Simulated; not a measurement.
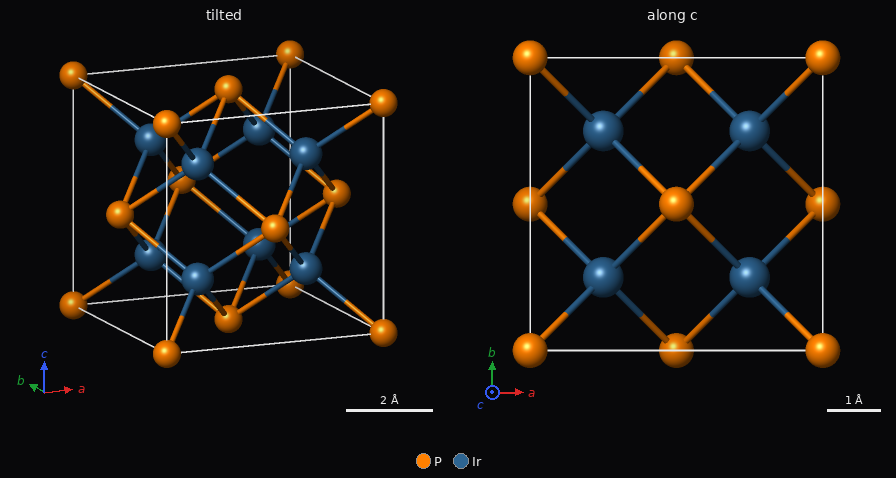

View slightly off an axis and along the c axis, drawn as a ball-and-stick model. Lines trace the edges of the conventional unit cell. Cell: a = 5.55 Å, b = 5.55 Å, c = 5.55 Å, α = 90.00°, β = 90.00°, γ = 90.00°.

It derives from a structure as deposited in the Crystallography Open Database. Earlier steps of the study may have refined or changed the cell and positions. It was the input of a calculation with the program.

### What structure is drawn here?

It has the composition PIr₂. Space group Fm-3m (No. 225), lattice face-centred cubic. It adopts the structure known as fluorite (CaF₂ type). It has 12 atoms to the cell (4 P, 8 Ir). The P atoms are each bonded to eight Ir in a cubic arrangement at about 2.4 Å. Each Ir atom is coordinated by four P in a tetrahedral arrangement at about 2.4 Å. Not all metal-metal contacts are counted. The bonds build a three-dimensional framework.

The numbers come from DFT r2SCAN, scalar-relativistic, plane waves, PAW, using cutoff 500 eV, k-points about 0.14 Å⁻¹ apart, Gaussian smearing of 0.1 eV, no spin polarisation.

### What is the band gap, if any?

A metal: bands cross the Fermi level.

### What are the atomic charges by Bader's partition?

P +0.34 e; Ir -0.17 e.

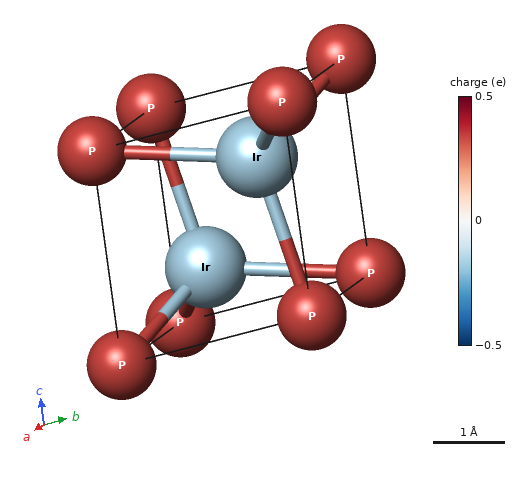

The atoms coloured by those charges. The run's cell of 3 atoms is drawn, so axes and origin can differ from the first picture.

### Do the forces and the stress vanish for this geometry?

Yes. All forces vanish to within 0.01 eV/Å. The pressure is 0.0 GPa, close to zero.

Run time: a run of the r2SCAN single point behind this (3 atoms in its input) took 2.4 min of wall time on one thread of Intel Xeon at 2.5 GHz (Skylake/Cascade Lake), with a peak memory of 0.59 GiB. Launch command: `dft run input.yaml --threads 1 --pin off --max-ram 2560MiB --backend cpu --events-out ev --progress --plain --runs-dir out`. The host was shared with other jobs. The program was a development build.
